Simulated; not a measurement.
**What a change does: single-point calculation on TiAl**

System: TiAl (P-6m2, 2 atoms in the cell).
Method of run A: DFT PBEsol, scalar-relativistic, plane waves, PAW, no spin polarisation.

The structure derives from a Materials Project entry. Text and figures count atoms from 1; the logs count them from 0 in places.

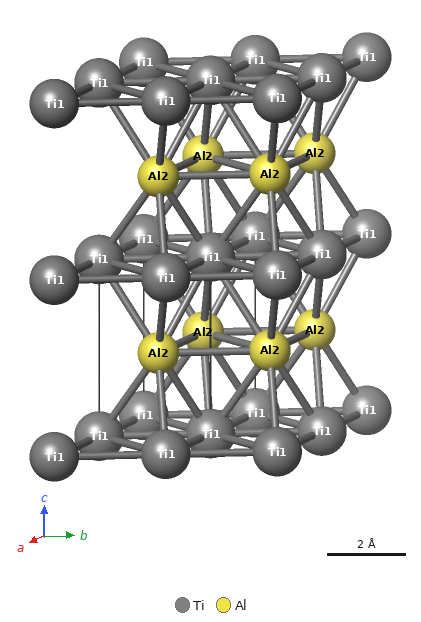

Fig. 1: The structure (ball-and-stick view of the cell of the calculation, repeated 2 × 2 × 2, seen slightly off an axis; atoms are numbered from 1 in the order of the input).

### Input, run A
```yaml
crystal:
  lattice:
    - [2.8762941087, 0.0, 0.0]
    - [-1.4381470543, 2.4909437669, 0.0]
    - [0.0, 0.0, 4.6226477164]
  atoms:
    - { symbol: Ti, position: [0.0, 0.0, 0.0] }
    - { symbol: Al, position: [0.33333333, 0.66666667, 0.5] }
basis:
  ecutwfc: 420
kpoints:
  mp_grid: { grid: [18, 18, 10] }
hamiltonian:
  xc: pbesol
scf:
  occupations: { method: gaussian, width: 0.1 }
output:
  forces: true
  stress: true
  eigenvalues: true
```

Hardware: 1 thread of an Arm (aarch64) CPU, shared host.

### Output, shortened to warnings, some set-up lines, iterations and results (run A)
```
Basis set: ecut = 420 eV, 639 PW (Γ), exchange–correlation on 40×40×64 points (8 copies of the dense FFT grid, shifted against one another)
Symmetry: 12 space group operations
k-points: 222 of 3240 (time reversal used)
Initial density: superposition of atomic densities (neutral atoms: chi_scale 0, normalization atom), corrected by the library's trained network
[...]
SCF iter   1: F=—  HF=-2998.958160 eV  |F-HF|=—  |Δ(HF+E_count)|=         —  Δρ=9.09e-3  dr2=3.56e-2  ethr=1.77e-3  ⟨swp⟩=5.0  Hψ=13628  notcnv=0
SCF iter   2: F=—  HF=-2998.953354 eV  |F-HF|=—  |Δ(HF+E_count)|=   4.81e-3  Δρ=5.32e-3  dr2=1.49e-2  ethr=2.37e-4  ⟨swp⟩=1.8  Hψ=4860  notcnv=0  defer=2
SCF iter   3: F=—  HF=-2998.950763 eV  |F-HF|=—  |Δ(HF+E_count)|=   2.59e-3  Δρ=9.40e-4  dr2=6.48e-4  ethr=9.93e-5  ⟨swp⟩=2.0  Hψ=3449  notcnv=0  defer=2
SCF iter   4: F=—  HF=-2998.950597 eV  |F-HF|=—  |Δ(HF+E_count)|=   1.66e-4  Δρ=2.38e-4  dr2=9.91e-6  ethr=4.32e-6  ⟨swp⟩=2.2  Hψ=3516  notcnv=0  defer=2
SCF iter   5: F=—  HF=-2998.950570 eV  |F-HF|=—  |Δ(HF+E_count)|=   2.70e-5  Δρ=3.14e-5  dr2=2.65e-7  ethr=6.61e-8  ⟨swp⟩=2.1  Hψ=3961  notcnv=0  defer=2
SCF iter   6: F=-2998.950570 eV  HF=-2998.950570 eV  |F-HF|=3.35e-9  |Δ(HF+E_count)|=   5.14e-8  Δρ=4.22e-6  dr2=5.63e-9  ethr=6.67e-10  ⟨swp⟩=5.5  Hψ=11279  notcnv=0
SCF 1 converged in 6 iterations: F = -2998.950570 eV  dr2 = 5.63e-9
SCF converged after 6 iterations
Free energy (F): -2998.950570 eV
Harris-Foulkes:  -2998.950570 eV  (|F-HF|=3.35e-9)
Internal energy: -2998.937480 eV  (E = F + TS)
E sigma→0 (E₀):  -2998.944025 eV
Entropy (-TS):   -0.013090 eV (-6.545 meV/atom)
Fermi energy:    10.413532 eV
--- Per-component energies (eV) ---
  E_band       = -168.961240
  E_kinetic    = 295.343550
  E_local      = -1147.076687  (includes V_loc(G=0)·N_el)
  E_nonlocal   = 19.901857
  E_hartree    = 493.956667
  E_xc         = -136.291828
  E_vxc        = -150.897070  (∫ρ·V_xc dr)
  E_paw        = -1477.322311  (= ΣΔE_a)
  E_vpaw       = -174.143553  (= ΣTr[D̂ρ^β])
  E_aug_tail   = 0.000110  (compensation charges beyond the density's cutoff)
  E_ewald      = -1047.607362
  E_core_change = 0.158523  (= ΣΔE_core)
  E_smearing   = -0.013090  (= −TS)
  E_closure    = -0.000000  (closes the sum)
  Σ components = -2998.950570   (vs F -2998.950570, Δ=0.00e0)
--- Forces (eV/Å), atoms counted from 1 ---
  atom   1  Ti    -0.00000000     0.00000000     0.00000000
  atom   2  Al     0.00000000     0.00000000     0.00000000
  max |Σ_I F_I| component: 6.71e-17 eV/Å
--- Stress (GPa, compression-positive) ---
       -2.402480       0.000000       0.000000
        0.000000      -2.402480       0.000000
        0.000000       0.000000      -1.525014
  P = ⅓ Tr σ = -2.1100 GPa (-21.100 kbar)
```

The input of run B differs as follows (lines with − go, lines with + come):
```diff
-    - [2.8762941087, 0.0, 0.0]
-    - [-1.4381470543, 2.4909437669, 0.0]
-    - [0.0, 0.0, 4.6226477164]
+    - [2.9531940818, 0.0, 0.0]
+    - [-1.4765970409, 2.5575410971, 0.0]
+    - [0.0, 0.0, 5.0989701275]
-  xc: pbesol
+  xc: pbe
```

Predict how the results change.

The total energies belong to different methods, so their difference says nothing on which is more stable or more accurate. The pressure goes from −2.11 to −11.45 GPa. The volume per atom goes from 16.56 to 19.26 Å³. The functional changes from PBEsol to PBE. The number of SCF iterations is the same. The plane waves at Γ go from 639 to 737.

### Output, shortened to warnings, some set-up lines, iterations and results (run B)
```
Basis set: ecut = 420 eV, 737 PW (Γ), exchange–correlation on 40×40×72 points (8 copies of the dense FFT grid, shifted against one another)
Symmetry: 12 space group operations
k-points: 222 of 3240 (time reversal used)
Initial density: superposition of atomic densities (neutral atoms: chi_scale 0, normalization atom), corrected by the library's trained network
[...]
SCF iter   1: F=—  HF=-3037.425662 eV  |F-HF|=—  |Δ(HF+E_count)|=         —  Δρ=5.65e-3  dr2=2.81e-2  ethr=1.77e-3  ⟨swp⟩=5.0  Hψ=13593  notcnv=0
SCF iter   2: F=—  HF=-3037.424094 eV  |F-HF|=—  |Δ(HF+E_count)|=   1.57e-3  Δρ=4.31e-3  dr2=1.79e-2  ethr=1.87e-4  ⟨swp⟩=1.0  Hψ=4440  notcnv=0
SCF iter   3: F=—  HF=-3037.421625 eV  |F-HF|=—  |Δ(HF+E_count)|=   2.47e-3  Δρ=8.66e-4  dr2=3.95e-4  ethr=1.20e-4  ⟨swp⟩=1.8  Hψ=2891  notcnv=0
SCF iter   4: F=—  HF=-3037.421535 eV  |F-HF|=—  |Δ(HF+E_count)|=   9.01e-5  Δρ=2.31e-4  dr2=2.60e-5  ethr=2.63e-6  ⟨swp⟩=2.8  Hψ=4125  notcnv=0
SCF iter   5: F=—  HF=-3037.421562 eV  |F-HF|=—  |Δ(HF+E_count)|=   2.77e-5  Δρ=6.04e-5  dr2=7.40e-7  ethr=1.73e-7  ⟨swp⟩=2.7  Hψ=3823  notcnv=0
SCF iter   6: F=-3037.421563 eV  HF=-3037.421563 eV  |F-HF|=8.00e-9  |Δ(HF+E_count)|=   7.43e-7  Δρ=9.76e-6  dr2=2.38e-8  ethr=6.67e-10  ⟨swp⟩=5.5  Hψ=11597  notcnv=0
SCF 1 converged in 6 iterations: F = -3037.421563 eV  dr2 = 2.38e-8
SCF converged after 6 iterations
Free energy (F): -3037.421563 eV
Harris-Foulkes:  -3037.421563 eV  (|F-HF|=8.00e-9)
Internal energy: -3037.409400 eV  (E = F + TS)
E sigma→0 (E₀):  -3037.415481 eV
Entropy (-TS):   -0.012163 eV (-6.082 meV/atom)
Fermi energy:    8.744791 eV
--- Per-component energies (eV) ---
  E_band       = -196.738749
  E_kinetic    = 290.196068
  E_local      = -1253.064503  (includes V_loc(G=0)·N_el)
  E_nonlocal   = 18.294232
  E_hartree    = 535.058126
  E_xc         = -135.289079
  E_vxc        = -148.348456  (∫ρ·V_xc dr)
  E_paw        = -1514.515281  (= ΣΔE_a)
  E_vpaw       = -173.936947  (= ΣTr[D̂ρ^β])
  E_aug_tail   = 0.000126  (compensation charges beyond the density's cutoff)
  E_ewald      = -978.089090
  E_smearing   = -0.012163  (= −TS)
  E_closure    = -0.000000  (closes the sum)
  Σ components = -3037.421563   (vs F -3037.421563, Δ=0.00e0)
--- Forces (eV/Å), atoms counted from 1 ---
  atom   1  Ti     0.00000000     0.00000000     0.00000000
  atom   2  Al     0.00000000    -0.00000000     0.00000000
  max |Σ_I F_I| component: 2.78e-17 eV/Å
--- Stress (GPa, compression-positive) ---
       -8.681036       0.000000       0.000000
        0.000000      -8.681036       0.000000
        0.000000       0.000000     -16.977885
  P = ⅓ Tr σ = -11.4467 GPa (-114.467 kbar)
```

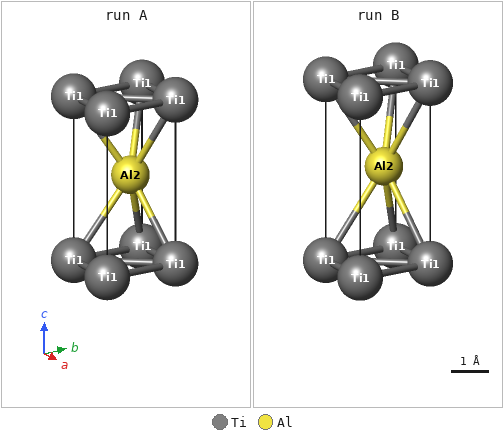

Fig. 2: The two input geometries at one scale (ball-and-stick view of the cell of the calculation, seen slightly off an axis). No atom moves by more than 0.005 Å relative to the cell. The volume changes by +16.3 %, with a = b 2.876 → 2.953 Å (+2.7 %), c 4.623 → 5.099 Å (+10.3 %). Among the contacts that change: Ti1–Al2 2.846 → 3.067 Å, Al2–Al2 2.876 → 2.953 Å, Ti1–Ti1 2.876 → 2.953 Å.

### The two runs side by side

```csv
quantity,run A,run B
outcome,converged,converged
free energy per atom (eV),−1499.4753,−1518.7108
"energy per atom, smearing taken to zero (eV)",−1499.4720,−1518.7077
gap on the mesh (eV),0.00,0.00
pressure (GPa),−2.11,−11.45
volume per atom (Å³),16.56,19.26
largest force (eV/Å),0.000,0.000
SCF iterations,6,6
irreducible k-points,222,222
plane waves at Γ,639,737
wall time (shared host),13 s,15 s
```
